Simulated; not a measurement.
Consider LaB4.

```
La B
1.0
     7.21345    0.00000    0.00000
     0.00000    7.21345    0.00000
     0.00000    0.00000    4.12591
La B
4 16
Cartesian
  2.2782 5.8849 0.0000
  1.3286 2.2782 0.0000
  4.9353 1.3286 0.0000
  5.8849 4.9353 0.0000
  0.0000 0.0000 0.8503
  3.6067 3.6067 3.2756
  0.0000 0.0000 3.2756
  3.6067 3.6067 0.8503
  1.2513 0.2810 2.0630
  6.9324 1.2513 2.0630
  5.9621 6.9324 2.0630
  0.2810 5.9621 2.0630
  4.8580 3.3257 2.0630
  3.3257 2.3554 2.0630
  2.3554 3.8878 2.0630
  3.8878 4.8580 2.0630
  0.6375 4.2442 2.0630
  2.9693 0.6375 2.0630
  6.5760 2.9693 2.0630
  4.2442 6.5760 2.0630
```

Space group P4/mbm.

Theory: DFT LDA, scalar-relativistic, plane waves, PAW.

**Predict the valence pseudo-density and electron localisation function between the atoms.**

La–B (2.87 Å): the density is about 0.22 e/Å³ at the midpoint; the ELF peaks at about 0.55 in the valence shell of B, 0.8 Å from its nucleus, and drops to about 0.15 between the two atoms; no shared electron pair shows on this line.

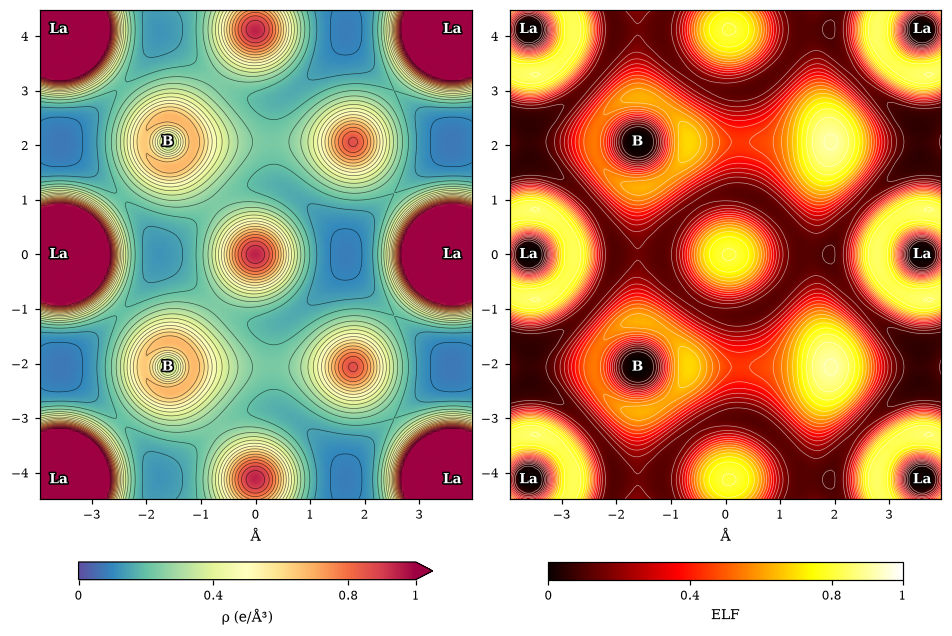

Computed valence pseudo-density and electron localisation function on the (100) plane of the conventional cell, in this order. Atoms just off the plane (La, 0.9 Å away and B, 0.7 Å away) can leave unmarked features too.

In a PAW calculation such maps are meaningful between the atoms, not at the nuclei.

The LDA cell relaxation behind this (20 atoms in its input) took 4.3 min on 4 threads of Intel Xeon at 2.7 GHz, with a peak memory of 1.2 GiB. Command: `dft run input.yaml --threads 4 --pin off --max-ram 10240MiB --backend cpu --events-out ev --progress --plain --runs-dir out`. The host was shared, and the program was a development build.
